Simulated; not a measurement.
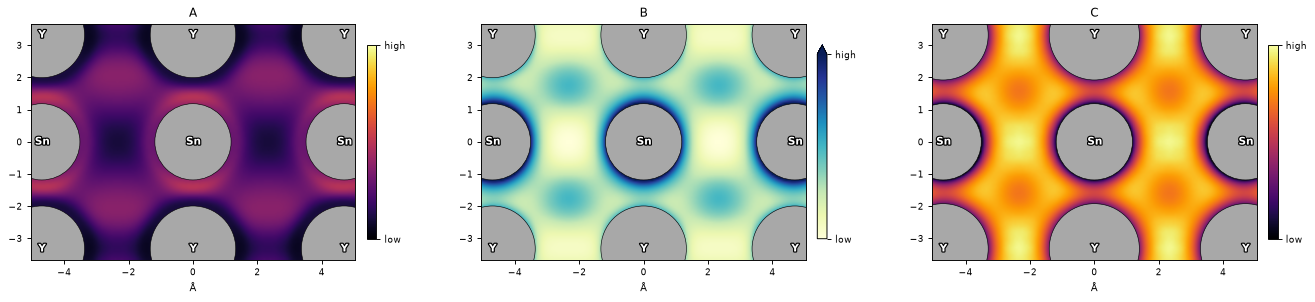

YSn$_{3}$: 3 fields on the (110) plane of the conventional cell, with unlabelled colour scales. Grey discs cover the atomic cores.

Space group Pm-3m; computed without spin polarisation.

Level of theory: DFT, PBEsol, PAW with the program's default frozen-core files, scalar-relativistic.

Match the panels to the quantities (electron localisation function, electrostatic potential energy of an electron and valence pseudo-density).

Answer. Panel A: electron localisation function. Panel B: valence pseudo-density. Panel C: electrostatic potential energy of an electron (low next to the atoms, rising into the space between them). From the grid: Y–Sn (3.32 Å): ρ at the midpoint is about 0.14 e/Å³; the ELF is about 0.30 at the midpoint and 0.10 at its lowest between the atoms; no shared electron pair shows on this line.

The run behind this (4 atoms in its input) took 11 s of wall time on one thread of Arm Neoverse V1, with a peak memory of 0.46 GiB. The host was shared with other jobs. The program was a development build.
